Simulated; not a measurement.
Ti: several calculations on one system

Part 1: Scan

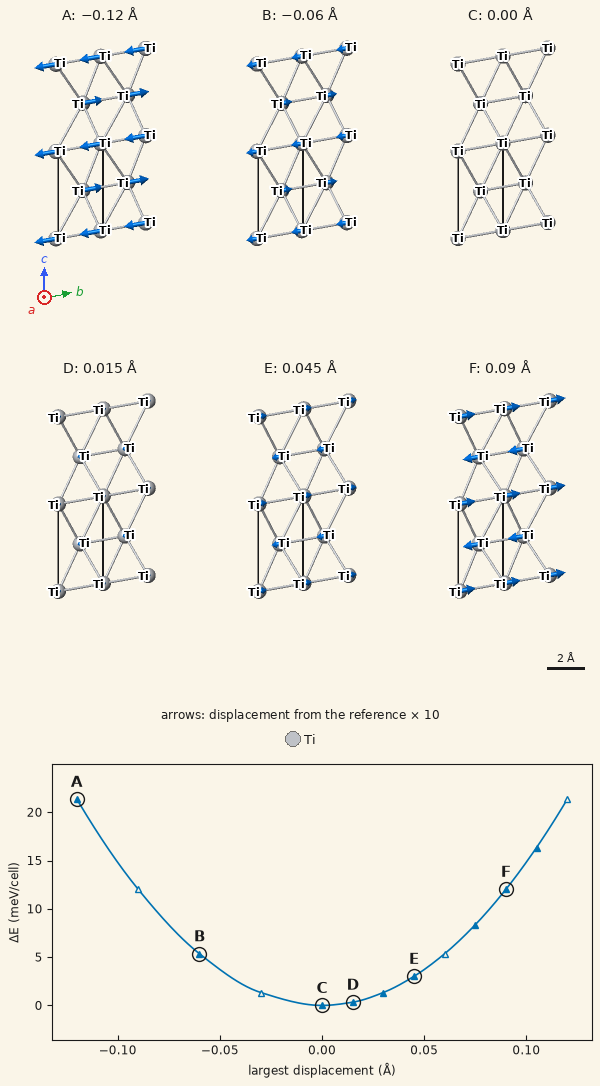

A scan of crystalline Ti (Fm-3m): a normal mode of wave vector (0, 0, 1/2) of the primitive cell, folded into a doubled cell, (one arbitrary combination within a set of 2 degenerate modes) is frozen in with the cell fixed, the amplitude being the largest displacement of an atom. The lettered frames are marked on the plot. Hollow markers are points alike by symmetry, not computed again. Style: ball-and-stick. Shown: the cell of the calculation, repeated 2 × 2 × 2 with one cell outlined, along the a axis. Blue arrows: displacements from the reference.

These are results of DFT PBEsol, scalar-relativistic, plane waves, PAW, not measurements. (plane-wave cutoff 420 eV; k-point mesh 24 × 24 × 24; occupations gaussian; smearing width 0.15 eV; no spin polarisation). Energies (free energies at the smearing named) are counted from the relaxed crystal.

**Read off the main features of the energy profile.**

The harmonic wavenumber of the mode is 92 cm⁻¹, a stable vibration. The lowest computed point lies at the amplitude 0.00 Å (0.0 meV/cell). The well is symmetric. At the highest point the shortest interatomic distance is 2.74 Å, against 2.87 Å in the reference.

Part 2: Energy map

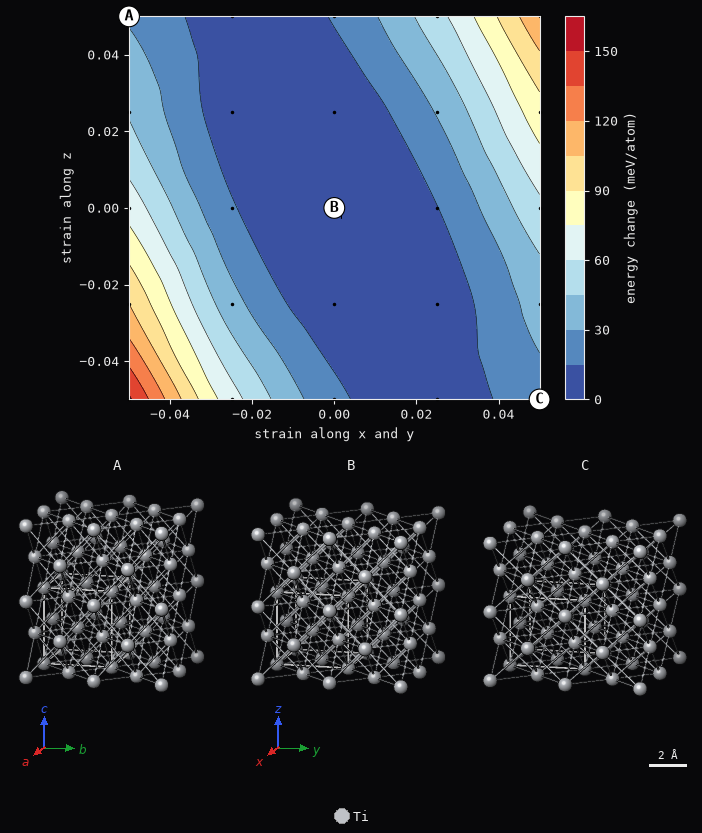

A scan of crystalline Ti (Fm-3m): the cell is strained equally along x and y and separately along z, with the atoms kept at their fractional coordinates. x, y and z are the Cartesian axes of the input. The map is interpolated between the computed points (dots). The lettered frames are marked on it. The picture is a ball-and-stick view of the conventional cell (4 times the calculation's cell), repeated 2 × 2 × 2 with one cell outlined, seen slightly off an axis. Lengths and directions refer to the drawn axes.

These are results of DFT PBEsol, scalar-relativistic, plane waves, PAW, not measurements. Settings: plane-wave cutoff 420 eV; k-point mesh 26 × 26 × 26; occupations gaussian; smearing width 0.15 eV; no spin polarisation. Energies (free energies at the smearing named) are counted from the relaxed crystal.

> Where is the lowest point of the map, and what else does it tell?

In pairs of (strain along x and y; strain along z): the lowest computed point lies at (0.000, 0.000) (0.0 meV/atom), the highest at (−0.050, −0.050) (152.4 meV/atom). The valley is tilted: raising the in-plane strain is made harder by raising the strain along z. Over the ranges scanned the energy rises more along the first axis, the in-plane strain. The pressure runs from −12.9 GPa at (0.050, 0.050) to 22.8 GPa at (−0.050, −0.050). The frames lie at A (−0.050, 0.050): 28.1 meV/atom, B (0.000, 0.000): 0.0 meV/atom, C (0.050, −0.050): 23.5 meV/atom.

The computed points:

Rows: strain along x and y; columns: strain along z; values in meV/atom.

```
        −0.050  −0.025  0.000  0.025  0.050
−0.050   152.4   104.9   69.2   43.9   28.1
−0.025    66.4    36.2   16.8    7.1    6.3
 0.000    19.4     4.8    0.0    4.2   16.5
 0.025     6.7     6.3   14.6   31.1   54.9
 0.050    23.5    36.2   56.5   83.9  118.0
```

Part 3: One mode

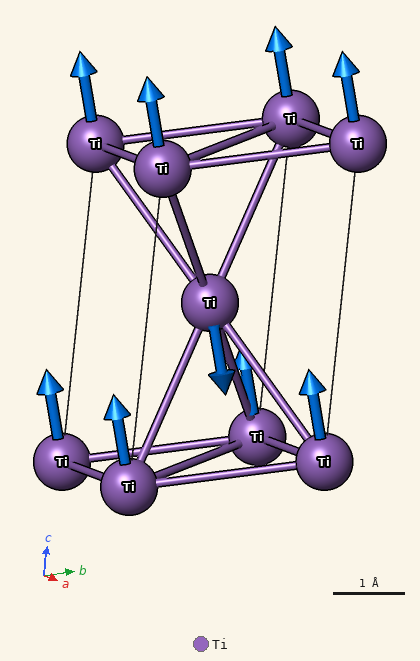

One vibrational mode of solid Ti at the zone centre of a doubled cell. The blue arrows are the displacements of the atoms (eigenvector over the root of the mass), of arbitrary overall length and sign. A ball-and-stick model of the cell of the calculation, seen slightly off an axis.

Computed with an electronic-structure code, DFT PBEsol, scalar-relativistic, plane waves, PAW. (plane-wave cutoff 420 eV; k-point mesh 24 × 24 × 24; occupations gaussian; smearing width 0.15 eV; no spin polarisation)

**What mode is this, and where does it lie in the spectrum?**

This is a non-degenerate mode at 178 cm⁻¹, the highest level (the three translations aside). All motion is along [1 1 −3] of the drawn cell; atoms of one kind move against one another, with no net shift of their sublattice. It changes sign from one half of the doubled cell to the other: it belongs to the zone boundary, q = (0, 0, 1/2) in the reciprocal vectors of the undoubled cell.

Wall time of the runs, where recorded: PBEsol single point (34 runs), 0.88 to 21 s each on 1 to 2 threads; PBEsol phonon run, 36 s on 2 threads. They ran on AMD EPYC 9R45 (Zen 5) or Intel Xeon at 2.5 GHz (Skylake/Cascade Lake). Launch command of the longest: `dft run input.yaml --threads 2 --pin off --max-ram 5120MiB --backend cpu --events-out ev --progress --plain --runs-dir out`. Each time covers all that its run computed. The hosts were shared, so the times are rough. The program was a development build.
